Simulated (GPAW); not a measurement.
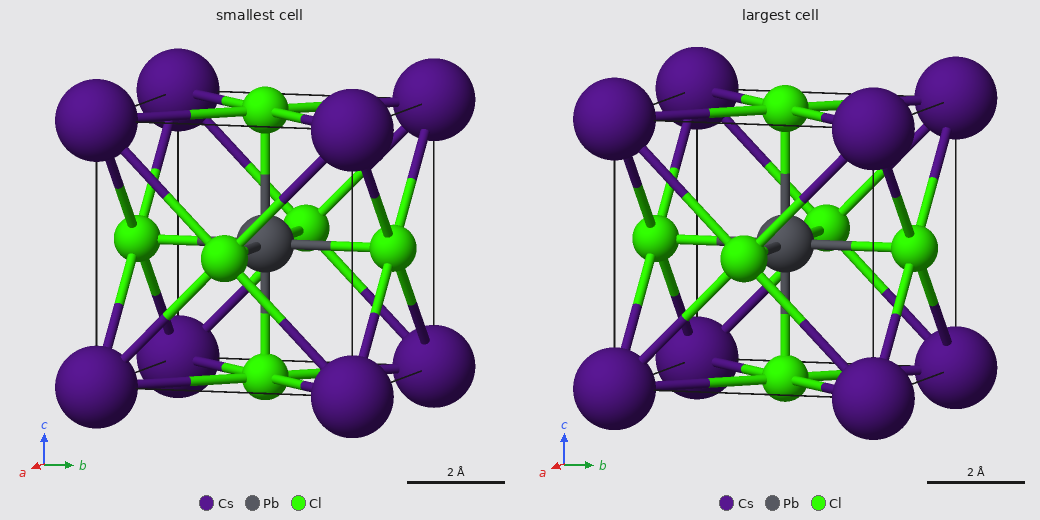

CsPbCl₃, cubic perovskite, space group Pm-3m (No. 221), relaxed (cell and atoms, zero pressure) with five choices of dispersion term on top of PBEsol; the smallest and the largest of the relaxed conventional cells are drawn to one scale (sticks follow a distance rule). The start was a structure as deposited in the Crystallography Open Database.

Alike in all runs: GPAW 26.7.0; functional PBEsol; potentials PAW data sets generated in the run's folder for this functional; cutoff 600 eV; k mesh 5 × 5 × 5 on the run's cell of 5 atoms; occupations fermi-dirac, width 0.05 eV; no spin polarisation; no spin-orbit coupling.

```tsv
level	volume (Å³/atom)	a (Å)	gap (eV)
D4	?	?	?
D3(BJ)-ATM	34.13	5.547	2.73
D3(BJ)	34.02	5.541	2.72
none	35.22	5.605	2.81
D3	34.52	5.568	2.76
```

What does D4 give?

Answer. Volume 34.60 Å³/atom; a 5.572 Å; gap 2.77 eV. That is between D3 and none in volume.

Order the levels by the relaxed volume, smallest first.

Answer. D3(BJ) (34.02 Å³/atom), D3(BJ)-ATM (34.13 Å³/atom), D3 (34.52 Å³/atom), D4 (34.60 Å³/atom), none (35.22 Å³/atom). Rows within a few tenths of a per cent can't be told apart.

Gaps are the least found on the k-mesh, which misses some points of high symmetry; where the band edges lie there, the true gap is smaller, at times by an eV.

Caveat: later steps reuse the first step's grids; spin-orbit coupling is left out, which shifts the gaps of compounds of heavy elements; semilocal functionals give gaps below the measured ones.

Cost: 5 timed runs behind this (inputs of 5 atoms) took 73 s to 3.4 min of wall time each (median 3.3 min), on one thread of Intel Xeon at 2.5 GHz (Skylake/Cascade Lake). Among them: PBEsol cell relaxation, 73 s; PBEsol+D3 cell relaxation, 2.7 min; PBEsol+D3(BJ) cell relaxation, 3.3 min; PBEsol+D4 cell relaxation, 3.4 min. Each time covers all that its run computed. The hosts were shared with other jobs.
